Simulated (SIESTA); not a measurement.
## Energy of Cu$_{3}$SbS$_{4}$ along an even scaling of the cell

System: Cu$_{3}$SbS$_{4}$ (I-42m, 8 atoms in the cell).
Method: Kohn-Sham DFT of a periodic cell, LDA, PseudoDojo 0.4 standard, converted to PSML, no spin polarisation (SIESTA 5.4.2).

The 7 runs differ only in the geometry, by an even scaling of the cell at fixed fractional positions. The structure derives from an entry of the Crystallography Open Database.

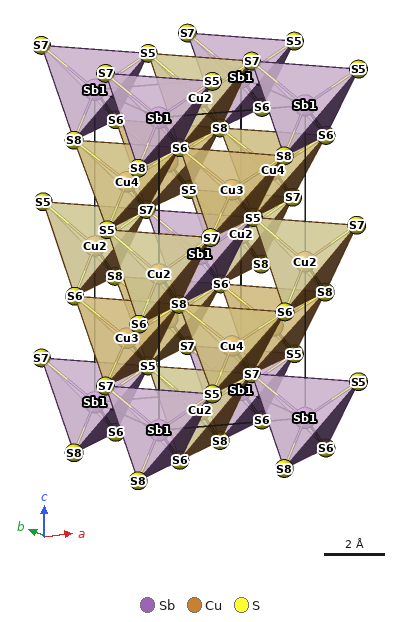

Figure 1. The structure of run 4 (polyhedral view of the cell 2 times as large as that of the calculation, set on its symmetry axes, seen slightly off an axis; polyhedra are completed across the faces of the cell; atoms are numbered from 1 in the order of the input). An atom can appear more than once, as a periodic image.

**Input of run 4**
```
SystemName                      Cu3SbS4
SystemLabel                     Cu3SbS4
NumberOfSpecies                 3
NumberOfAtoms                   8
%block ChemicalSpeciesLabel
  1  51 Sb
  2  29 Cu
  3  16 S
%endblock ChemicalSpeciesLabel

LatticeConstant                 1.0 Ang
%block LatticeVectors
    -2.6955500000     2.6955500000     5.3816500000
     2.6955500000    -2.6955500000     5.3816500000
     2.6955500000     2.6955500000    -5.3816500000
%endblock LatticeVectors
AtomicCoordinatesFormat         Fractional
%block AtomicCoordinatesAndAtomicSpecies
     0.0000000000     0.0000000000     0.0000000000  1  Sb
     0.5000000000     0.5000000000     0.0000000000  2  Cu
     0.7500000000     0.2500000000     0.5000000000  2  Cu
     0.2500000000     0.7500000000     0.5000000000  2  Cu
     0.8746900000     0.3831500000     0.0000000000  3  S
     0.1253100000     0.1253100000     0.5084600000  3  S
     0.3831500000     0.8746900000     0.0000000000  3  S
     0.6168500000     0.6168500000     0.4915400000  3  S
%endblock AtomicCoordinatesAndAtomicSpecies

%block kgrid.MonkhorstPack
    5   0   0  0.0
    0   5   0  0.0
    0   0   5  0.0
%endblock kgrid.MonkhorstPack
XC.Functional                   LDA
XC.Authors                      PW92
PAO.BasisSize                   DZP
PAO.EnergyShift                 0.003 Ry
Mesh.Cutoff                     800 Ry
OccupationFunction              FD
ElectronicTemperature           0.05 eV
MaxSCFIterations                120
SCF.MustConverge                false
SCF.Mixer.Method                Pulay
SCF.Mixer.Weight                0.25
SCF.Mixer.History               8
SCF.DM.Tolerance                5.0e-05
SCF.H.Tolerance                 1.0e-03 eV
WriteForces                     true
Charge.Mulliken                 end
%block PAO.Basis
  Sb 4
  n=5 0 2
    5.972 0.000
  n=5 1 2
    7.827 0.000
  n=4 2 2
    3.490 0.000
  n=5 2 1
    7.827
  Cu 5
  n=3 0 2
    2.379 0.000
  n=4 0 2
    7.181 0.000
  n=3 1 2
    2.662 0.000
  n=4 1 1
    7.181
  n=3 2 2
    4.908 0.000
%endblock PAO.Basis
```

Command:
```bash
siesta Cu3SbS4.fdf > Cu3SbS4.out 2>&1
```

Lattice vectors (Å) and fractional positions of run 4:
```
  -2.695550    2.695550    5.381650
   2.695550   -2.695550    5.381650
   2.695550    2.695550   -5.381650
Sb  0.000000  0.000000  0.000000
Cu  0.500000  0.500000  0.000000
Cu  0.750000  0.250000  0.500000
Cu  0.250000  0.750000  0.500000
S   0.874690  0.383150 -0.000000
S   0.125310  0.125310  0.508460
S   0.383150  0.874690 -0.000000
S   0.616850  0.616850  0.491540
```

Run 3 differs from it as follows:
```diff
-    -2.6955500000     2.6955500000     5.3816500000
-     2.6955500000    -2.6955500000     5.3816500000
-     2.6955500000     2.6955500000    -5.3816500000
+    -2.6774585153     2.6774585153     5.3455304553
+     2.6774585153    -2.6774585153     5.3455304553
+     2.6774585153     2.6774585153    -5.3455304553
```

**Results, with one run withheld**

```tsv
run	volume per atom (Å³)	free energy per atom, from the lowest run given (meV)	pressure (GPa)	gap on the mesh (eV)
1	18.378	3.69	2.54	0.17
2	18.769	0.00	0.54	0.09
3	19.160	?	?	?
4	19.552	6.01	−2.84	0.00
5	19.943	14.68	−4.24	0.00
6	20.334	26.57	−5.47	0.00
7	20.725	41.29	−6.56	0.00
```

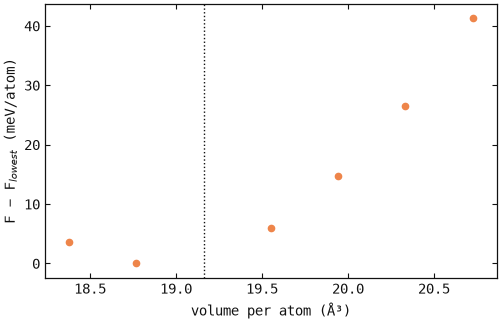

Figure 2. Free energy per atom of the runs given; the dotted line marks run 3.

Estimate the energy of run 3 from the others.

A cubic polynomial in V^(−2/3) (the Birch–Murnaghan form), fitted to the 6 runs given, misses them by under 0.01 meV per atom. With x = V^(−2/3) − 0.13762 Å⁻², it reads F = 6.6499 − 3967.1 x + 5.6986e+05 x² + 1.8904e+06 x³ (meV per atom). At run 3 it gives 0.95 meV per atom, and the run itself gives 0.95. The slope of the fit gives a pressure −dF/dV of −1.26 GPa there, and the run prints −1.26 GPa. The fit has its minimum at 18.879 Å³ per atom, where V d²F/dV² gives 88.4 GPa. Cell shape and fractional positions are held, so this is the stiffness under even scaling; the relaxed bulk modulus wasn't computed. The gap on the mesh lies between 0.00 eV (run 3) and 0.17 eV (run 1); run 3 has 0.00 eV. These are gaps of this functional on this mesh, which can miss the band edges; they aren't the measured gap.

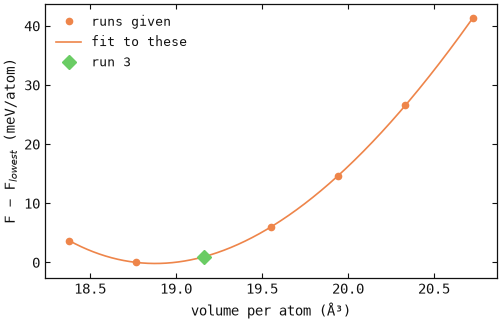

Figure 3. The fit and the withheld run.

**Some lines of the output (run 3)**
```
[...]
outcell: Cell volume (Ang**3)        :    153.2838
stepf: Fermi-Dirac step function
siesta: Etot    =    -18958.058450
siesta: FreeEng =    -18958.136300
        iscf     Eharris(eV)        E_KS(eV)     FreeEng(eV)     dDmax    Ef(eV) dHmax(eV)
siesta: E_KS(eV) =           -19138.0101
siesta: E_KS - E_eggbox =    -19138.0101
siesta: Etot    =    -19138.010107
siesta: FreeEng =    -19138.012947
siesta:         Fermi =      -4.021491
siesta: Cell volume =        153.283815 Ang**3
    Orbital volume contribution        =           5.814730 eV
```

Notes: Points of doubt noted for this run: mulliken charges of long orbitals. With a small basis of atomic orbitals these values can differ much from converged plane-wave results.

Cost: 7 timed runs behind this (LDA single point; inputs of 8 atoms) took 1.7 to 2.1 min of wall time each (median 1.8 min), on one thread of Arm Neoverse V2. The hosts were shared with other jobs, which can slow a run.
